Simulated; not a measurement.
**Al$_{17}$BN$_{18}$ (cell with a defect): density, localisation and related maps**

```
B Al N
1.0
     4.67067    2.69661   -4.98365
     0.00000   -5.39323   -4.98365
    -4.67067    2.69661   -4.98365
B Al N
1 17 18
Cartesian
  0.0000 -1.7977 -2.4494
  -1.5232 0.8730 -2.4932
  -1.5961 0.8827 -7.4768
  1.5961 0.8827 -7.4768
  1.5232 0.8730 -2.4932
  -3.1194 -1.7557 -7.4769
  0.0000 -1.7977 -7.4907
  0.0000 3.5955 -7.4772
  3.1194 -1.7557 -7.4769
  3.1312 1.7877 -5.0419
  1.5594 -0.8974 -9.9743
  -3.1312 1.7877 -5.0419
  0.0000 1.7948 -4.9906
  0.0000 -3.5500 -4.9445
  0.0000 1.8178 -10.0255
  -1.5175 -0.9216 -4.9444
  -1.5594 -0.8974 -9.9743
  1.5175 -0.9216 -4.9444
  0.0000 3.5955 -10.7703
  3.1278 -1.7866 -10.5482
  -1.5543 0.8812 -5.5646
  1.5543 0.8812 -5.5646
  -3.1278 -1.7866 -10.5482
  1.5735 0.9054 -10.5483
  0.0000 -1.7977 -5.6051
  0.0000 -1.7978 -10.5642
  -1.5735 0.9054 -10.5483
  3.2916 1.6951 -7.9873
  1.5509 -0.9023 -13.0766
  -3.2916 1.6951 -7.9873
  0.0000 1.8046 -8.0930
  0.0000 -3.5927 -8.0783
  0.0000 2.0030 -12.9710
  -1.5544 -0.9003 -8.0782
  -1.5509 -0.9023 -13.0766
  1.5544 -0.9003 -8.0782
```

All numbers below come from an electronic-structure code, DFT PBEsol, scalar-relativistic, plane waves, PAW.

The density is the valence pseudo-density of a PAW calculation; it isn't the true density close to the nuclei.

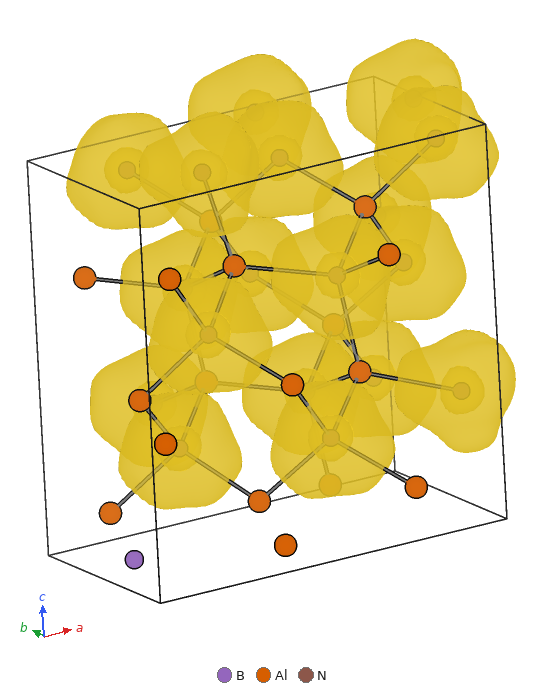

Figure 1. Isosurface of the ELF at 0.65 (yellow), seen slightly off an axis. Only the valence region is drawn (cores and ρ < 0.01 e/Å³ removed). Sticks mark near contacts.

**What do the ELF domains correspond to?**

The surface consists of 18 regions on N in which the atom's valence shell and bonds are merged, counted in one cell of 36 atoms. Any copies at cell faces, edges or corners count once.


B–N (1.65 Å): the ELF peaks at about 0.90 between the atoms; a polar covalent bond. Al–N (1.87 Å): the ELF peaks at about 0.90 between the atoms (a polar covalent bond).

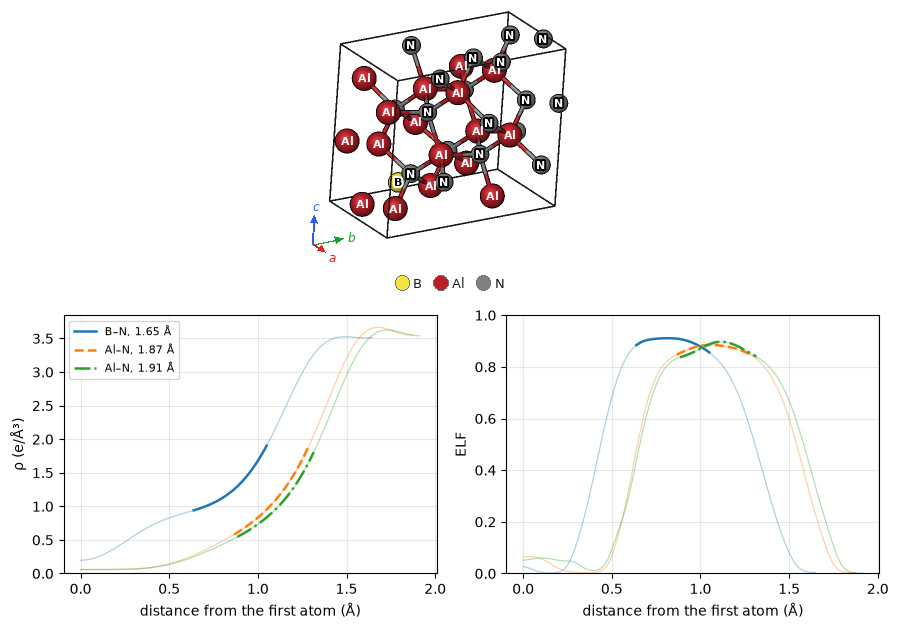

Figure 2. Valence electron density and electron localisation function along straight lines between neighbouring atoms. Thin, pale parts lie inside the atomic spheres. The structure is drawn too.

**Compare the contacts.**

B–N (1.65 Å): ρ at the midpoint is about 1.2 e/Å³; the ELF peaks at about 0.90 between the atoms: a shared but strongly polarised pair.
Al–N (1.87 Å): ρ is about 0.7 e/Å³ halfway; the ELF peaks at about 0.90 between the atoms, as expected for a shared but strongly polarised pair.
Al–N (1.91 Å): ρ is about 0.66 e/Å³ halfway; the ELF peaks at about 0.90 between the atoms (a shared but strongly polarised pair).

**Does the calculation give a band gap?**

It is gapped, with a Kohn–Sham gap of 4.8 eV on the k-point mesh (the band edges may lie off the mesh, which would make the gap smaller).

Cost: the PBEsol relaxation behind this (36 atoms in its input) took 15 s of wall time on 8 threads of Arm Neoverse V1, with a peak memory of 0.73 GiB. Launch command: `dft run input.yaml --threads 8 --pin off --max-ram 16384MiB --backend cpu --events-out ev --progress --plain --runs-dir out`. The host was shared, so the time is rough. The program was a development build.
